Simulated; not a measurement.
# ZnCl2: ab initio molecular dynamics

Aim: for ZnCl2, run short molecular dynamics at set temperatures.

The COD entry's cell or inner coordinates are ideal or old and differ from later refinements, so a difference from it is no clean test against experiment.

Method: DFT PBE+D3(BJ), scalar-relativistic, plane waves, PAW.

### 1 The system as given

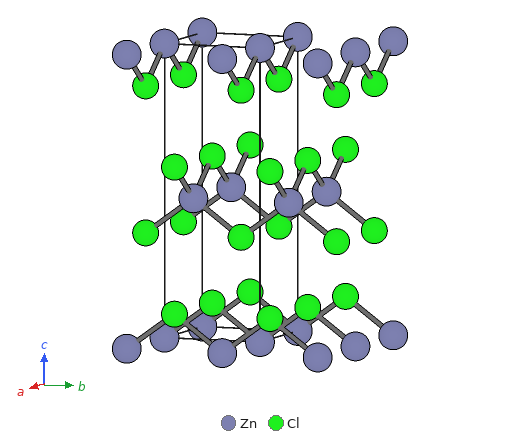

The starting structure, seen slightly off an axis (zinc blue, chlorine green). 2×2×1 cells are drawn. Atoms on the faces are drawn again on the opposite ones.

As a file:

```cif
data_structure
_symmetry_space_group_name_H-M 'P4_2/nmc:1'
_symmetry_Int_Tables_number 137
_cell_length_a 3.7000
_cell_length_b 3.7000
_cell_length_c 10.6700
_cell_angle_alpha 90.000
_cell_angle_beta 90.000
_cell_angle_gamma 90.000
_cell_volume 146.07
loop_
_atom_site_label
_atom_site_type_symbol
_atom_site_symmetry_multiplicity
_atom_site_Wyckoff_symbol
_atom_site_fract_x
_atom_site_fract_y
_atom_site_fract_z
_atom_site_occupancy
Zn1 Zn 2 a 0.00000 0.00000 0.00000 1
Cl1 Cl 4 d 0.00000 0.50000 0.12500 1
```

The structure comes from the Crystallography Open Database.

### 2 A first look at the start

Input file input.yaml:

```yaml
crystal:
  lattice:
    - [3.7, 0.0, 0.0]
    - [0.0, 3.7, 0.0]
    - [0.0, 0.0, 10.67]
  atoms:
    - { symbol: Zn, position: [0.0, 0.0, 0.0] }
    - { symbol: Zn, position: [0.5, 0.5, 0.5] }
    - { symbol: Cl, position: [0.0, 0.5, 0.125] }
    - { symbol: Cl, position: [0.0, 0.5, 0.625] }
    - { symbol: Cl, position: [0.5, 0.0, 0.375] }
    - { symbol: Cl, position: [0.5, 0.0, 0.875] }
basis:
  ecutwfc: 420
kpoints:
  mp_grid: { grid: [6, 6, 2] }
hamiltonian:
  xc: pbe
  dispersion: d3bj
scf:
  occupations: { method: gaussian, width: 0.1 }
output:
  forces: true
  stress: true
  eigenvalues: true
```

Run with:

```bash
$ dft run input.yaml --threads 4 --pin off --max-ram 5120MiB --backend cpu --events-out ev --progress --plain --runs-dir out
```

The program printed (excerpt; [...] marks lines left out):

```text
[...]
SCF converged after 6 iterations
Free energy (F): -10964.095388 eV
[...]
E sigma→0 (E₀):  -10964.095388 eV
Fermi energy:    3.762069 eV
[...]
--- Forces (eV/Å), atoms counted from 1 ---
  atom   1  Zn     0.00000000     0.00000000     0.00000000
  atom   2  Zn    -0.00000000     0.00000000    -0.00000000
  atom   3  Cl    -0.00000000     0.00000000     0.14382551
  atom   4  Cl     0.00000000     0.00000000     0.14382551
  atom   5  Cl     0.00000000     0.00000000    -0.14382551
  atom   6  Cl    -0.00000000     0.00000000    -0.14382551
[...]
--- Stress (GPa, compression-positive) ---
        0.251481       0.000000       0.000000
        0.000000       0.251481      -0.000000
        0.000000      -0.000000       0.709480
  P = ⅓ Tr σ = 0.4041 GPa (4.041 kbar)
--- Band table (eV; the first three rows and the last of 20) ---
[...]
```

Wall time 1.9 s (4 threads of an x86-64 CPU, shared host); peak memory 0.51 GiB.

The cell is taken as given, not relaxed at this level.

### 3 Reference: the perfect supercell

Input file input.yaml:

```yaml
crystal:
  lattice:
    - [-3.7, -3.7, 0.0]
    - [-3.7, 7.4, 0.0]
    - [0.0, 0.0, -10.67]
  atoms:
    - { symbol: Zn, position: [0.6666666667, 0.3333333333, 0.0] }
    - { symbol: Zn, position: [0.3333333333, 0.6666666667, 0.0] }
    - { symbol: Zn, position: [0.0, 0.0, 0.0] }
    - { symbol: Zn, position: [0.1666666667, 0.3333333333, 0.5] }
    - { symbol: Zn, position: [0.8333333333, 0.6666666667, 0.5] }
    - { symbol: Zn, position: [0.5, 0.0, 0.5] }
    - { symbol: Cl, position: [0.5, 0.5, 0.875] }
    - { symbol: Cl, position: [0.1666666667, 0.8333333333, 0.875] }
    - { symbol: Cl, position: [0.8333333333, 0.1666666667, 0.875] }
    - { symbol: Cl, position: [0.5, 0.5, 0.375] }
    - { symbol: Cl, position: [0.1666666667, 0.8333333333, 0.375] }
    - { symbol: Cl, position: [0.8333333333, 0.1666666667, 0.375] }
    - { symbol: Cl, position: [0.3333333333, 0.1666666667, 0.625] }
    - { symbol: Cl, position: [0.0, 0.5, 0.625] }
    - { symbol: Cl, position: [0.6666666667, 0.8333333333, 0.625] }
    - { symbol: Cl, position: [0.3333333333, 0.1666666667, 0.125] }
    - { symbol: Cl, position: [0.0, 0.5, 0.125] }
    - { symbol: Cl, position: [0.6666666667, 0.8333333333, 0.125] }
  symmetry: { detect: false }
basis:
  ecutwfc: 420
kpoints:
  mp_grid: { grid: [2, 2, 1], shift: [0.5, 0.5, 0.0] }
hamiltonian:
  xc: pbe
  dispersion: d3bj
scf:
  occupations: { method: gaussian, width: 0.1 }
output:
  forces: true
  stress: true
  eigenvalues: true
```

Run with:

```bash
$ dft run input.yaml --threads 4 --pin off --max-ram 5120MiB --backend cpu --events-out ev --progress --plain --runs-dir out
```

The program printed (excerpt; [...] marks lines left out):

```text
Warning: RAYON_NUM_THREADS=4 ignored (pool sized by the plan → 4); use --threads N
[...]
Pseudopotentials: kind: paw
Pseudopotential: Zn, paw, valence charge 12, recommended cutoff 420 eV (normal), Zn.paw
Pseudopotential: Cl, paw, valence charge 7, recommended cutoff 420 eV (normal), Cl.paw
Functional definition: PBE
[...]
Crystal: 18 atoms, lattice volume = 438.217 Å³
Basis set: ecut = 420 eV, 8581 PW (Γ), exchange–correlation on 72×120×144 points (8 copies of the dense FFT grid, shifted against one another)
Bands: 96, of which v1, the nominal top of the filled ones, is band 78 counted from 1 (77 counted from 0)
Symmetry: 1 space group operations
k-points: 2 of 4 (time reversal used)
[...]
SCF iter   1: F=—  HF=-32892.308768 eV  |F-HF|=—  |Δ(HF+E_count)|=         —  Δρ=5.94e-4  dr2=2.68e-3  ethr=1.77e-3  ⟨swp⟩=9.5  Hψ=925  notcnv=0  defer=1
[...]
SCF iter   6: F=-32892.307447 eV  HF=-32892.307446 eV  |F-HF|=7.08e-8  |Δ(HF+E_count)|=   1.91e-6  Δρ=3.35e-6  dr2=7.65e-8  ethr=6.41e-11  ⟨swp⟩=7.5  Hψ=831  notcnv=0
[...]
SCF converged after 6 iterations
Free energy (F): -32892.307447 eV
[...]
E sigma→0 (E₀):  -32892.307447 eV
Fermi energy:    4.137321 eV
[...]
--- Forces (eV/Å), atoms counted from 1 ---
  atom   1  Zn     0.00000090     0.00000160    -0.00018898
  atom   2  Zn    -0.00000182     0.00000102    -0.00018692
  atom   3  Zn    -0.00000163     0.00000337    -0.00018505
  atom   4  Zn     0.00000288     0.00000100     0.00018405
  atom   5  Zn    -0.00000517    -0.00000013     0.00018605
  atom   6  Zn     0.00000070    -0.00000136     0.00019072
  atom   7  Cl    -0.00000013     0.00000057     0.14972092
  atom   8  Cl    -0.00000030    -0.00000180     0.14972179
[...]
--- Stress (GPa, compression-positive) ---
        0.237925      -0.022870      -0.000000
       -0.022870       0.242027      -0.000001
       -0.000000      -0.000001       0.651114
  P = ⅓ Tr σ = 0.3770 GPa (3.770 kbar)
--- Band table (eV) ---
[...]
```

It took 2.5 s on 4 threads of an x86-64 CPU, shared host; peak memory 0.75 GiB.

### 4 A trajectory at 2600 K

35 steps of 3 fs with a Langevin thermostat, velocities drawn for 2600 K, at 1.10 times the reference volume.

Changes to input.yaml since step 3:

```diff
@@ -2,5 +2,5 @@
   lattice:
-    - [-3.7, -3.7, 0.0]
-    - [-3.7, 7.4, 0.0]
-    - [0.0, 0.0, -10.67]
+    - [-3.8194364272, -3.8194364272, 0.0]
+    - [-3.8194364272, 7.6388728544, 0.0]
+    - [0.0, 0.0, -11.0144288319]
   atoms:
@@ -24,3 +24,2 @@
     - { symbol: Cl, position: [0.6666666667, 0.8333333333, 0.125] }
-  symmetry: { detect: false }
 basis:
@@ -33,3 +32,5 @@
 scf:
-  occupations: { method: gaussian, width: 0.1 }
+  occupations: { method: fermi_dirac, width: 0.2241 }
+  lower_state_search: "off"
+  convergence: { dr2_threshold: 1.0e-07 }
 output:
@@ -37,2 +38,9 @@
   stress: true
-  eigenvalues: true
+md:
+  timestep: 3.0
+  n_steps: 35
+  ensemble: nvt_langevin
+  temperature: 2600.0
+  initial_velocities: maxwell_boltzmann
+  seed: 18523
+  friction: 0.05
```

Run with:

```bash
$ dft run input.yaml --threads 4 --pin off --max-ram 5120MiB --backend cpu --events-out ev --progress --plain --runs-dir out
```

The program printed (excerpt; [...] marks lines left out):

```text
Warning: md: disabling space-group detection — thermal motion breaks the input geometry's symmetry, so no spatial operation reduces the k-mesh or symmetrises the density; time reversal is kept, so that k and −k are solved as one point where they differ and the mesh holds both, and exact [...]
Warning: output.stress: scf.convergence.dr2_threshold = 1e-7 eV (the SCF's general default) is looser than the 1.8e-9 eV advised for a printed stress (1e-10 eV for each atom of the cell: 18). What an SCF threshold leaves in a stress goes as its square root, and in the free energy as the [...]
Warning: RAYON_NUM_THREADS=4 ignored (pool sized by the plan → 4); use --threads N
band count auto-derived: 102 (N_el = 156.0; filled up to band 78; 96 by the electrons, moments and atoms)
[...]
[... 4 set-up lines as earlier in the session ...]
[...]
Crystal: 18 atoms, lattice volume = 482.039 Å³
Basis set: ecut = 420 eV, 9423 PW (Γ), exchange–correlation on 80×120×150 points (8 copies of the dense FFT grid, shifted against one another)
Bands: 102, of which v1, the nominal top of the filled ones, is band 78 counted from 1 (77 counted from 0)
[... 1 set-up line as earlier in the session ...]
k-points: 2 of 4 (time reversal used)
[...]
SCF iter   1: F=—  HF=-32891.871830 eV  |F-HF|=—  |Δ(HF+E_count)|=         —  Δρ=6.19e-4  dr2=4.27e-3  ethr=1.77e-3  ⟨swp⟩=10.0  Hψ=1044  notcnv=0
[...]
md step     0: t =     0.00 fs  T =  2455.6 K  F+E_penalty+E_count = -32891.87039338 eV  E_kin = 5.713292 eV  P_inst = -1.9781 GPa  (7 SCF iters)
[...]
md step     1: t =     3.00 fs  T =  2232.1 K  F+E_penalty+E_count = -32891.82043265 eV  E_kin = 5.193394 eV  P_inst = -2.0429 GPa  (8 SCF iters, 3 dispersion substeps)
[...]
SCF iter   3: F=—  HF=-32891.689372 eV  |F-HF|=—  |Δ(HF+E_count)|=   2.25e-3  Δρ=2.63e-4  dr2=2.85e-4  ethr=5.28e-6  ⟨swp⟩=2.5  Hψ=306  notcnv=0
```

### 5 The log goes on: dynamics (nvt_langevin) at 2600 K, volume x 1.1

Output, continued (excerpt; [...] marks lines left out):

```text
SCF iter   4: F=—  HF=-32891.689526 eV  |F-HF|=—  |Δ(HF+E_count)|=   1.55e-4  Δρ=2.07e-4  dr2=1.47e-4  ethr=1.83e-7  ⟨swp⟩=2.0  Hψ=336  notcnv=0
[...]
md step     2: t =     6.00 fs  T =  2280.3 K  F+E_penalty+E_count = -32891.68911816 eV  E_kin = 5.305599 eV  P_inst = -1.8262 GPa  (8 SCF iters, 3 dispersion substeps)
[...]
md step    10: t =    30.00 fs  T =  2216.5 K  F+E_penalty+E_count = -32889.41302761 eV  E_kin = 5.156981 eV  P_inst = -0.6508 GPa  (9 SCF iters, 3 dispersion substeps)
[...]
md step    18: t =    54.00 fs  T =  2821.4 K  F+E_penalty+E_count = -32887.97390140 eV  E_kin = 6.564405 eV  P_inst = -0.9762 GPa  (8 SCF iters, 3 dispersion substeps)
[...]
md step    26: t =    78.00 fs  T =  2478.7 K  F+E_penalty+E_count = -32886.76372057 eV  E_kin = 5.767117 eV  P_inst = -1.8895 GPa  (8 SCF iters, 3 dispersion substeps)
[...]
SCF converged after 8 iterations
Free energy (F): -32886.294284 eV
[...]
E sigma→0 (E₀):  -32886.226401 eV
Entropy (-TS):   -0.135767 eV (-7.543 meV/atom)
Fermi energy:    2.800215 eV
[...]
--- Forces (eV/Å), atoms counted from 1 ---
  atom   1  Zn    -1.64239088    -0.26146988     1.03737069
  atom   2  Zn     0.66975639     0.35618627    -0.24175577
  atom   3  Zn     0.61267406    -0.14277029     1.06263526
  atom   4  Zn    -0.18920476    -2.04426475     0.71996032
  atom   5  Zn    -0.76595738     1.06671369    -0.21323325
  atom   6  Zn     1.03808693     0.77955413     0.51846965
  atom   7  Cl    -0.03070001     0.01762924    -0.79646946
  atom   8  Cl    -1.10502554     0.40874092    -1.50762676
[...]
--- Stress (GPa, compression-positive) ---
       -0.796729      -0.105350       0.308545
       -0.105349      -2.655666      -0.663006
        0.308545      -0.663006      -3.025487
  P = ⅓ Tr σ = -2.1593 GPa (-21.593 kbar)
--- MD trajectory: 35 steps, t = 0.0 → 105.0 fs ---
  final state: T = 2739.4 K   F+E_penalty+E_count = -32886.29428411 eV   E_kin = 6.373786 eV
```

It took 1.7 min on 4 threads of an x86-64 CPU, shared host; peak memory 0.91 GiB.

### 6 Traces and frames

Every 2 steps (energy changes from step 0; pressure with its kinetic part):

```tsv
time (fs)	T (K)	potential (meV/atom)	pressure (GPa)
0.0	2456	0.0	-2.0
6.0	2280	10.1	-1.8
12.0	2650	34.4	-1.1
18.0	1816	71.1	-1.0
24.0	2210	106.7	-0.5
30.0	2216	136.5	-0.7
36.0	2032	149.7	-1.2
42.0	2097	167.9	-1.6
48.0	2377	200.7	-1.4
54.0	2821	216.5	-1.0
60.0	2852	226.8	-1.2
66.0	3469	233.8	-1.5
72.0	3002	251.1	-2.0
78.0	2479	283.7	-1.9
84.0	2435	304.9	-1.6
90.0	1972	317.7	-1.4
96.0	2484	317.0	-1.1
102.0	2564	316.2	-0.9
```

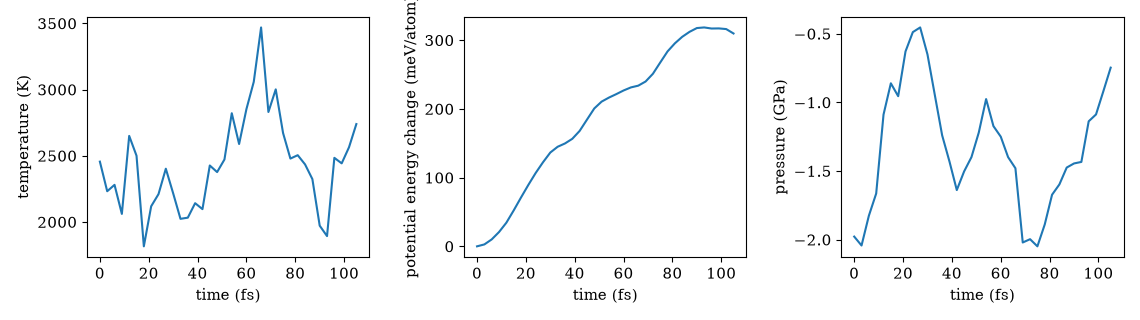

Traces against time.

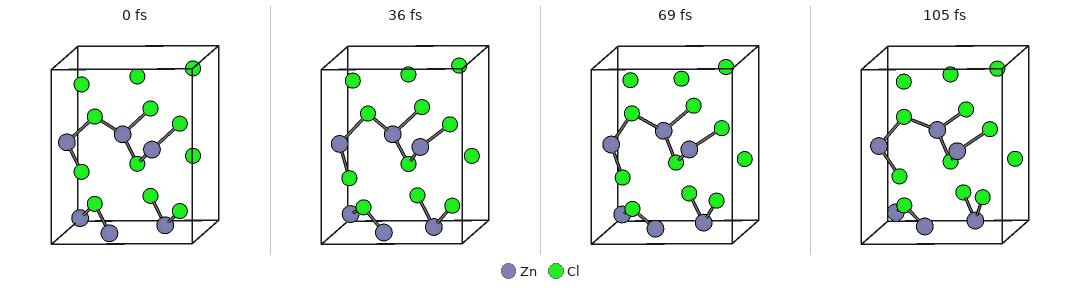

Four frames. Bonds are those of the first frame, kept until they stretch by 40 %. Each atom of the cell is drawn once.

Frames as positions (Å) and forces (eV/Å):

```xyz
18
Lattice="-3.819 -3.819 0.000 -3.819 7.639 0.000 0.000 0.000 -11.014" Properties=species:S:1:pos:R:3:forces:R:3 pbc="T T T" time_fs=69.0 T_K=2830
Zn   -3.917    0.361   -0.268   -0.770    0.380    0.983
Zn   -3.954    3.648   -0.227    0.257    0.666    0.201
Zn    0.067    0.181   -0.189    0.505   -0.016    0.482
Zn   -1.509    2.190   -5.587   -0.812   -0.649    0.081
Zn   -5.534    1.833   -5.477   -0.296    0.541   -0.279
Zn   -2.345   -1.849   -5.473    1.408    0.731    0.147
Cl   -3.834    2.190   -9.460   -0.157   -0.719   -1.445
Cl   -3.431    5.453   -9.667   -0.548    0.888   -1.364
Cl   -4.056   -1.424   -9.898    0.209   -1.613    0.087
Cl   -3.646    1.916   -4.159   -0.075   -0.149   -0.750
Cl   -4.424    6.216   -4.011    0.998   -0.331   -0.553
Cl   -3.799   -1.823   -3.751   -1.248    0.251   -1.162
Cl   -1.814   -0.145   -7.078   -0.355    0.611    0.893
Cl   -2.135    3.917   -7.103    0.648   -0.112    1.583
Cl   -5.803    3.916   -6.609   -0.001   -0.930   -0.186
Cl   -1.953   -0.183   -1.096    0.742    0.053   -0.770
Cl   -1.945    3.715   -1.551   -0.045    0.317    0.063
Cl   -5.536    3.697   -2.000   -0.461    0.081    1.989
18
Lattice="-3.819 -3.819 0.000 -3.819 7.639 0.000 0.000 0.000 -11.014" Properties=species:S:1:pos:R:3:forces:R:3 pbc="T T T" time_fs=105.0 T_K=2739
Zn   -3.721    0.421   -0.352   -1.642   -0.261    1.037
Zn   -4.129    3.670   -0.397    0.670    0.356   -0.242
Zn    0.128    0.462   -0.271    0.613   -0.143    1.063
Zn   -1.613    2.385   -5.647   -0.189   -2.044    0.720
Zn   -5.280    1.816   -5.303   -0.766    1.067   -0.213
Zn   -2.313   -1.980   -5.385    1.038    0.780    0.518
Cl   -3.863    2.105   -9.749   -0.031    0.018   -0.796
Cl   -3.183    5.673   -9.469   -1.105    0.409   -1.508
Cl   -4.526   -1.443   -9.930    1.482   -0.570   -0.724
Cl   -3.531    2.288   -4.147    0.532   -0.326    0.007
Cl   -4.388    6.253   -4.016    0.482   -0.481   -0.311
Cl   -3.989   -1.459   -3.827   -0.080   -0.141   -1.053
Cl   -1.748    0.027   -6.817   -0.462    0.797    0.424
Cl   -2.019    4.145   -6.810   -0.102    0.239   -0.647
Cl   -5.778    3.804   -6.555   -0.060   -0.270   -0.073
Cl   -1.776    0.039   -1.243   -0.295   -0.575   -1.020
Cl   -1.984    3.971   -1.594    0.052    0.024    0.387
Cl   -5.658    3.369   -2.292   -0.137    1.122    2.430
```

### 7 What came out

```
                                                 quantity                 value
               mean temperature, second half (2600 K run)  2618 K, spread 363 K
                  mean pressure, second half (2600 K run)              -1.4 GPa
mean potential energy above the perfect cell (2600 K run)          301 meV/atom
       mean square move, first to last frame (2600 K run)   Cl 0.29, Zn 0.23 Å²
```

**Reading.** Over the second half of the 2600 K run the temperature averages 2618 K, with a standard deviation of 363 K. Among the stored frames no atom gets farther than 1.1 Å from its first place (drift of the whole removed), against a shortest distance of 2.35 Å, so within this short run the atoms stay near their sites. The trajectories are far too short for converged averages.
